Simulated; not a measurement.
**Molecular dynamics, with input and output: KF**

The run: molecular dynamics of KF (Fm-3m, 2 atoms in the cell). Method and program: DFT RPBE, scalar-relativistic, plane waves, PAW, no spin polarisation.

The structure derives from a Materials Project entry. It belongs to a series of runs on one base structure; here: input drawn at random.

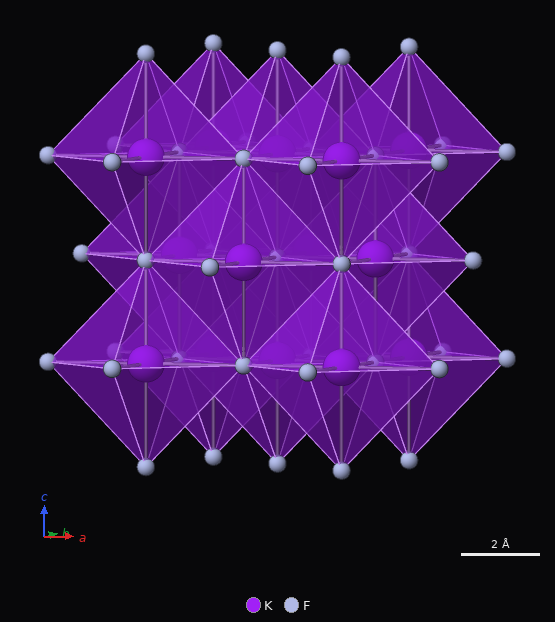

**Figure 1.** The input geometry (polyhedral view of the cell 4 times as large as that of the calculation, set on its symmetry axes, seen at an oblique angle; polyhedra are completed across the faces of the cell).

Key numbers

- outcome: finished
- mean temperature over the second half: 100 K
- trajectory: 3 steps, 1.5 fs
- ensemble: nvt_nose_hoover
- temperature in the input: 100 K
- time step: 0.5 fs
- space group of the start (tolerance 0.01 Å): Fm-3m (225)
- electrons treated: 16
- potential energy (free energy of the electrons) (last step): −2355.0645 eV
- Fermi energy (last step): 5.370 eV
- gap on the k-point mesh (last step): 7.11 eV
- pressure (without the kinetic term) (last step): 4.90 GPa
- largest force (length of the vector) (last step): 0.013 eV/Å
- hardware: 1 thread of Arm Neoverse N1, 54 GiB of memory available, shared host
- wall time: 13 s
- peak memory: 0.3 GiB

Notes

Warnings of the run: the SCF threshold is looser than advised for the printed stress. So short a trajectory is not equilibrated.

Input
```yaml
crystal:
  lattice:
    - [0.0, 2.654413405, 2.654413405]
    - [2.654413405, 0.0, 2.654413405]
    - [2.654413405, 2.654413405, 0.0]
  atoms:
    - { symbol: K, position: [0.0, 0.0, 0.0] }
    - { symbol: F, position: [0.5, 0.5, 0.5] }
basis:
  ecutwfc: 420
kpoints:
  mp_grid: { grid: [4, 4, 4], shift: [0.5, 0.5, 0.5] }
hamiltonian:
  xc: rpbe
scf:
  occupations: { method: fermi_dirac, width: 0.039 }
  mixing: { beta: 0.86, preconditioner: kerker_dos }
  initial_density: { chi_scale: 0, normalization: atom }
  max_iter: 87
output:
  forces: true
  stress: true
  eigenvalues: true
md:
  timestep: 0.5
  n_steps: 3
  ensemble: nvt_nose_hoover
  temperature: 100
  initial_velocities: maxwell_boltzmann
  seed: 33
```

Run as:
```bash
dft run input.yaml --threads 1 --pin off --max-ram 2048MiB --backend cpu --events-out ev --progress --plain --runs-dir out
```

Log
```
Warning: md: disabling space-group detection — thermal motion breaks the input geometry's symmetry, so no spatial operation reduces the k-mesh or symmetrises the density; time reversal is kept, so that k and −k are solved as one point where they differ and the mesh holds both, and exact exchange and, on two spinor components, a DFT+U term hold to it where the run has them: on two components no moment then forms, and a state that bears one, which a typed moment (crystal.atoms[].spin; refused beside efield: under a hybrid functional) reaches, can lie lower, under hf by electronvolts; crystal.symmetry.detect: false (a key that needs symmetry detection or time reversal refuses this as the deck is read) with time_reversal: false beside it drops time reversal too
Warning: output.stress: scf.convergence.dr2_threshold = 1e-7 eV (the SCF's general default) is looser than the 2e-10 eV advised for a printed stress (1e-10 eV for each atom of the cell: 2). What an SCF threshold leaves in a stress goes as its square root, and in the free energy as the threshold itself, and one threshold admits the most on a small cell: of the crystals measured, under no hybrid functional and no lock of the moments, on runs that ended without the residual-converged pass, on stresses that held no estimate of that error, the worst erred by over 100 MPa in a component at 1e-7 eV an atom and by under 5 at 1e-10. Set scf.convergence.dr2_threshold to 2e-10 eV or tighter. The threshold is an SCF's pass mark: one that does not reach it within its budget of iterations ends unconverged, or closes short of it on a stop that the run arms, and scf.convergence.dr2_threshold's page says what that costs each kind of run
Engine: dft, aarch64-unknown-linux-gnu
Pseudopotentials: kind: paw
Pseudopotential: K, paw, valence charge 9, recommended cutoff 420 eV (normal), K.paw
Pseudopotential: F, paw, valence charge 7, recommended cutoff 420 eV (normal), F.paw
Functional definition: RPBE
  parameter kappa = 0.804
  parameter beta = 0.06672455060314922
  exchange = rpbe_x(kappa = kappa, mu = beta*pi^2/3)
  correlation = pbe_c(beta = beta)
Crystal: 2 atoms, lattice volume = 37.406 Å³
Basis set: ecut = 420 eV, 725 PW (Γ), exchange–correlation on 54×54×54 points (8 copies of the dense FFT grid, shifted against one another)
Bands: 12, of which v1, the nominal top of the filled ones, is band 8 counted from 1 (7 counted from 0)
Symmetry: 1 space group operations
k-points: 32 of 64 (time reversal used)
Non-local potential: K, projectors of the file, l = 0: 3, l = 1: 2, l = 2: 2
Non-local potential: F, projectors of the file, l = 0: 2, l = 1: 2, l = 2: 1
PAW form: soft (Blöchl's): semilocal exchange-correlation on the pseudo side does not see the compensation charge
PAW frozen core: K, regenerated for the run's functional, and the local potential with it (the file was generated under x = pbe(κ = 0.804, μ = 0.2195149727645171), c = pbe(β = 0.06672455060314922))
PAW frozen core: F, regenerated for the run's functional, and the local potential with it (the file was generated under x = pbe(κ = 0.804, μ = 0.2195149727645171), c = pbe(β = 0.06672455060314922))
PAW one-centre angular grid: K, 110 points (default); XC on 64 Gauss nodes
PAW one-centre angular grid: F, 110 points (default); XC on 64 Gauss nodes
Initial density: superposition of atomic densities (neutral atoms: chi_scale 0, normalization atom)
Initial wavefunctions: pseudopotential atomic-orbital guess
Functional: x = rpbe, c = pbe(β = 0.06672455060314922)
SCF iter   1: F=—  HF=-2356.347967 eV  |F-HF|=—  |Δ(HF+E_count)|=         —  Δρ=1.03e-1  dr2=4.21e0  ethr=3.10e-3  ⟨swp⟩=5.8  Hψ=2393  notcnv=0
SCF iter   2: F=—  HF=-2358.323120 eV  |F-HF|=—  |Δ(HF+E_count)|=    1.98e0  Δρ=2.35e-1  dr2=1.40e1  ethr=3.10e-3  ⟨swp⟩=4.0  Hψ=1333  notcnv=0  recentre
SCF iter   3: F=—  HF=-2355.117629 eV  |F-HF|=—  |Δ(HF+E_count)|=    3.21e0  Δρ=2.27e-2  dr2=2.90e-1  ethr=3.10e-3  ⟨swp⟩=3.4  Hψ=1098  notcnv=0
SCF iter   4: F=—  HF=-2355.092393 eV  |F-HF|=—  |Δ(HF+E_count)|=   2.52e-2  Δρ=1.48e-2  dr2=9.31e-2  ethr=1.81e-3  ⟨swp⟩=2.1  Hψ=883  notcnv=0
SCF iter   5: F=—  HF=-2355.067530 eV  |F-HF|=—  |Δ(HF+E_count)|=   2.49e-2  Δρ=4.94e-3  dr2=1.03e-2  ethr=5.82e-4  ⟨swp⟩=2.3  Hψ=594  notcnv=0
SCF iter   6: F=—  HF=-2355.064631 eV  |F-HF|=—  |Δ(HF+E_count)|=   2.90e-3  Δρ=6.48e-4  dr2=1.86e-4  ethr=6.44e-5  ⟨swp⟩=2.0  Hψ=608  notcnv=0
SCF iter   7: F=—  HF=-2355.064585 eV  |F-HF|=—  |Δ(HF+E_count)|=   4.59e-5  Δρ=1.12e-4  dr2=6.15e-6  ethr=1.16e-6  ⟨swp⟩=2.0  Hψ=545  notcnv=0
SCF iter   8: F=—  HF=-2355.064562 eV  |F-HF|=—  |Δ(HF+E_count)|=   2.29e-5  Δρ=7.92e-6  dr2=6.14e-9  ethr=6.25e-10  ⟨swp⟩=4.0  Hψ=2128  notcnv=0
SCF iter   9: F=-2355.064562 eV  HF=-2355.064562 eV  |F-HF|=1.93e-10  |Δ(HF+E_count)|=   3.66e-8  Δρ=1.32e-6  dr2=7.50e-10  ethr=3.84e-11  ⟨swp⟩=1.0  Hψ=1152  notcnv=0
SCF 1 converged in 9 iterations: F = -2355.064562 eV  dr2 = 7.50e-10
  greatest PAW one-centre occupation: 0.988 electrons in one spin orbital (limit 2), on the K atom at site 0 (counted from 0), in its partial waves of l = 0
md step     0: t =     0.00 fs  T =   100.0 K  F+E_penalty+E_count = -2355.06456234 eV  E_kin = 0.012926 eV  conserved = -2355.05163634 eV  P_inst = 4.9718 GPa  (9 SCF iters)
Initial density: handed on by an earlier stage of this run
Initial wavefunctions: those handed on with the density
iter 1 solved again at ethr=3.93e-8 eV; its pass at ethr=3.10e-3 eV (dr2=6.28e-6 eV) is discarded
SCF iter   1: F=—  HF=-2355.064582 eV  |F-HF|=—  |Δ(HF+E_count)|=         —  Δρ=1.09e-4  dr2=6.14e-6  ethr=3.93e-8  ⟨swp⟩=2.0  Hψ=2361  notcnv=0
SCF iter   2: F=—  HF=-2355.064558 eV  |F-HF|=—  |Δ(HF+E_count)|=   2.44e-5  Δρ=4.76e-5  dr2=3.96e-7  ethr=3.84e-8  ⟨swp⟩=2.2  Hψ=540  notcnv=0
SCF iter   3: F=-2355.064558 eV  HF=-2355.064558 eV  |F-HF|=7.49e-8  |Δ(HF+E_count)|=   1.28e-7  Δρ=1.91e-5  dr2=8.92e-8  ethr=6.25e-10  ⟨swp⟩=5.0  Hψ=1769  notcnv=0
SCF 2 converged in 3 iterations: F = -2355.064558 eV  dr2 = 8.92e-8
md step     1: t =     0.50 fs  T =   100.0 K  F+E_penalty+E_count = -2355.06455764 eV  E_kin = 0.012921 eV  conserved = -2355.05163627 eV  P_inst = 4.9724 GPa  (3 SCF iters)
iter 1 solved again at ethr=4.20e-8 eV; its pass at ethr=3.10e-3 eV (dr2=6.72e-6 eV) is discarded
SCF iter   1: F=—  HF=-2355.064568 eV  |F-HF|=—  |Δ(HF+E_count)|=         —  Δρ=1.13e-4  dr2=6.56e-6  ethr=4.20e-8  ⟨swp⟩=1.9  Hψ=2360  notcnv=0
SCF iter   2: F=—  HF=-2355.064544 eV  |F-HF|=—  |Δ(HF+E_count)|=   2.42e-5  Δρ=6.73e-5  dr2=9.44e-7  ethr=4.10e-8  ⟨swp⟩=2.3  Hψ=605  notcnv=0
SCF iter   3: F=—  HF=-2355.064544 eV  |F-HF|=—  |Δ(HF+E_count)|=   1.36e-7  Δρ=5.14e-5  dr2=6.27e-7  ethr=5.90e-9  ⟨swp⟩=2.0  Hψ=608  notcnv=0
SCF iter   4: F=-2355.064544 eV  HF=-2355.064544 eV  |F-HF|=9.16e-9  |Δ(HF+E_count)|=   1.72e-7  Δρ=7.25e-6  dr2=1.35e-8  ethr=6.25e-10  ⟨swp⟩=2.2  Hψ=1253  notcnv=0
SCF 3 converged in 4 iterations: F = -2355.064544 eV  dr2 = 1.35e-8
md step     2: t =     1.00 fs  T =    99.9 K  F+E_penalty+E_count = -2355.06454376 eV  E_kin = 0.012907 eV  conserved = -2355.05163629 eV  P_inst = 4.9722 GPa  (4 SCF iters)
iter 1 solved again at ethr=4.08e-8 eV; its pass at ethr=3.10e-3 eV (dr2=6.52e-6 eV) is discarded
SCF iter   1: F=—  HF=-2355.064545 eV  |F-HF|=—  |Δ(HF+E_count)|=         —  Δρ=1.11e-4  dr2=6.37e-6  ethr=4.08e-8  ⟨swp⟩=1.9  Hψ=2360  notcnv=0
SCF iter   2: F=—  HF=-2355.064521 eV  |F-HF|=—  |Δ(HF+E_count)|=   2.43e-5  Δρ=5.39e-5  dr2=5.51e-7  ethr=3.98e-8  ⟨swp⟩=2.3  Hψ=569  notcnv=0
SCF iter   3: F=—  HF=-2355.064521 eV  |F-HF|=—  |Δ(HF+E_count)|=   1.27e-7  Δρ=3.26e-5  dr2=2.55e-7  ethr=6.25e-10  ⟨swp⟩=5.9  Hψ=1889  notcnv=0
SCF iter   4: F=-2355.064521 eV  HF=-2355.064521 eV  |F-HF|=6.69e-9  |Δ(HF+E_count)|=   6.83e-8  Δρ=6.43e-6  dr2=1.02e-8  ethr=6.25e-10  ⟨swp⟩=2.0  Hψ=1376  notcnv=0
SCF 4 converged in 4 iterations: F = -2355.064521 eV  dr2 = 1.02e-8
md step     3: t =     1.50 fs  T =    99.7 K  F+E_penalty+E_count = -2355.06452057 eV  E_kin = 0.012884 eV  conserved = -2355.05163628 eV  P_inst = 4.9721 GPa  (4 SCF iters)
```

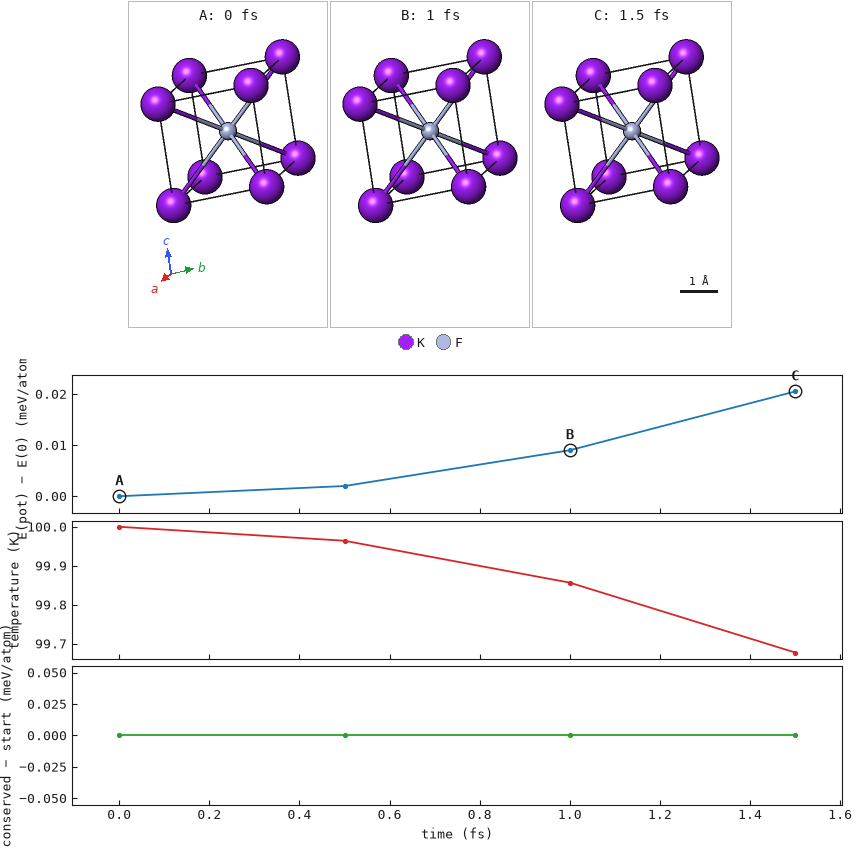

**Figure 2.** Frames of the molecular dynamics (ball-and-stick, reduced simulation cell, seen slightly off an axis) above the curves, on which the letters mark them. The trajectory kept here has 4 frames over 1.5 fs. The temperature starts at 100 K, ranges from 100 to 100 K and averages 100 K over the second half. The potential energy ends 0.0 meV/atom above its first value. The conserved quantity stays within 0 meV/atom. With the common drift removed, the root-mean-square displacement is 0.00 Å.

```
SCF converged after 4 iterations
Free energy (F): -2355.064521 eV
Harris-Foulkes:  -2355.064521 eV  (|F-HF|=6.69e-9)
Internal energy: -2355.064521 eV  (E = F + TS)
E sigma→0 (E₀):  -2355.064521 eV
Fermi energy:    5.370425 eV
--- Per-component energies (eV) ---
  E_band       = -120.235104
  E_kinetic    = 464.005701
  E_local      = -1101.594301  (includes V_loc(G=0)·N_el)
  E_nonlocal   = 84.117646
  E_hartree    = 398.500997
  E_xc         = -218.176335
  E_vxc        = -270.150254  (∫ρ·V_xc dr)
  E_paw        = -987.297989  (= ΣΔE_a)
  E_vpaw       = -93.620486  (= ΣTr[D̂ρ^β])
  E_aug_tail   = 0.002073  (compensation charges beyond the density's cutoff)
  E_ewald      = -994.550198
  E_core_change = -0.072114  (= ΣΔE_core)
  E_smearing   = -0.000000  (= −TS)
  E_closure    = -0.000000  (closes the sum)
  Σ components = -2355.064521   (vs F -2355.064521, Δ=0.00e0)
--- Forces (eV/Å), atoms counted from 1 ---
  atom   1  K      0.00567697    -0.00017215     0.01126230
  atom   2  F     -0.00567424     0.00017192    -0.01125688
  max |Σ_I F_I| component: 5.42e-6 eV/Å
--- Stress (GPa, compression-positive) ---
        4.898141      -0.000169      -0.000445
       -0.000169       4.897627      -0.000165
       -0.000445      -0.000165       4.899649
  P = ⅓ Tr σ = 4.8985 GPa (48.985 kbar)
--- Band table (eV; the first three rows and the last of 32) ---
  k-point 0: bands = ["-24.4094", "-16.9729", "-7.6576", "-7.6228", "-7.6228", "1.6922", "1.7732", "1.7732", "8.8822", "12.4513", "12.8693", "12.8693"]
  k-point 1: bands = ["-24.3539", "-17.0191", "-7.7956", "-7.7172", "-7.6269", "1.2756", "1.5420", "1.7006", "10.5728", "11.9823", "13.6233", "13.7222"]
  k-point 2: bands = ["-24.3213", "-17.0436", "-7.9000", "-7.7138", "-7.6800", "1.1560", "1.5024", "1.5182", "11.3216", "12.5330", "13.9368", "14.2057"]
  k-point 31: bands = ["-24.3213", "-17.0436", "-7.9000", "-7.7138", "-7.6800", "1.1560", "1.5024", "1.5182", "11.3217", "12.5330", "13.9367", "14.2057"]
--- MD trajectory: 3 steps, t = 0.0 → 1.5 fs ---
  final state: T = 99.7 K   F+E_penalty+E_count = -2355.06452057 eV   E_kin = 0.012884 eV
  conserved energy: peak-to-peak 6.372e-8 eV (3.186e-8 eV/atom) over 1.5 fs
```

File md.tsv
```
# step	time_fs	lagrangian_ev	e_kin_ev	conserved_ev	temperature_k	n_scf	instantaneous_pressure_gpa	pulay_correction_pressure_gpa	volume_ang3	basis_selection	selection_volumetric_strain	selection_max_deviatoric_strain	pulay_correction_read	pulay_correction_kernel_widenings	a_ang	b_ang	c_ang	alpha_deg	beta_deg	gamma_deg	quantum_kinetic_energy_ev	gyration_radius_ang	target_temperature_k	e_deformation_potential
0	0.000000	-2.3550645623e3	1.2925999893e-2	-2.3550516363e3	100.0000	9	4.9717539449e0	2.6905468883e-1	nan	nan	nan	nan	nan	nan	nan	nan	nan	nan	nan	nan	nan	nan	nan	0.0000000000e0
1	0.500000	-2.3550645576e3	1.2921367447e-2	-2.3550516363e3	99.9642	3	4.9724085309e0	2.6908311875e-1	nan	nan	nan	nan	nan	nan	nan	nan	nan	nan	nan	nan	nan	nan	nan	0.0000000000e0
2	1.000000	-2.3550645438e3	1.2907465027e-2	-2.3550516363e3	99.8566	4	4.9721845835e0	2.6906487375e-1	nan	nan	nan	nan	nan	nan	nan	nan	nan	nan	nan	nan	nan	nan	nan	0.0000000000e0
3	1.500000	-2.3550645206e3	1.2884293872e-2	-2.3550516363e3	99.6773	4	4.9720550069e0	2.6904771709e-1	nan	nan	nan	nan	nan	nan	nan	nan	nan	nan	nan	nan	nan	nan	nan	0.0000000000e0
```

Trajectory as extended XYZ (Å, eV, eV/Å), 4 frames, from step=0 to step=3
```
2
Lattice="0.0000 2.6544 2.6544 2.6544 0.0000 2.6544 2.6544 2.6544 0.0000" Properties=species:S:1:pos:R:3:forces:R:3 step=0 time_fs=0.0 energy=-2355.06456 temperature=100.0 pressure_GPa=4.97
K     0.0000    0.0000    0.0000    0.0000   0.0000   0.0000
F     2.6544    2.6544    2.6544    0.0000   0.0000   0.0000
2
Lattice="0.0000 2.6544 2.6544 2.6544 0.0000 2.6544 2.6544 2.6544 0.0000" Properties=species:S:1:pos:R:3:forces:R:3 step=1 time_fs=0.5 energy=-2355.06456 temperature=100.0 pressure_GPa=4.97
K    -0.0003    0.0000   -0.0006    0.0019  -0.0001   0.0038
F     2.6551    2.6544    2.6557   -0.0019   0.0001  -0.0037
2
Lattice="0.0000 2.6544 2.6544 2.6544 0.0000 2.6544 2.6544 2.6544 0.0000" Properties=species:S:1:pos:R:3:forces:R:3 step=2 time_fs=1.0 energy=-2355.06454 temperature=99.9 pressure_GPa=4.97
K    -0.0006    0.0000   -0.0013    0.0038  -0.0001   0.0075
F     2.6558    2.6544    2.6571   -0.0038   0.0001  -0.0075
2
Lattice="0.0000 2.6544 2.6544 2.6544 0.0000 2.6544 2.6544 2.6544 0.0000" Properties=species:S:1:pos:R:3:forces:R:3 step=3 time_fs=1.5 energy=-2355.06452 temperature=99.7 pressure_GPa=4.97
K    -0.0010    0.0000   -0.0019    0.0057  -0.0002   0.0113
F     2.6564    2.6544    2.6584   -0.0057   0.0002  -0.0113
```
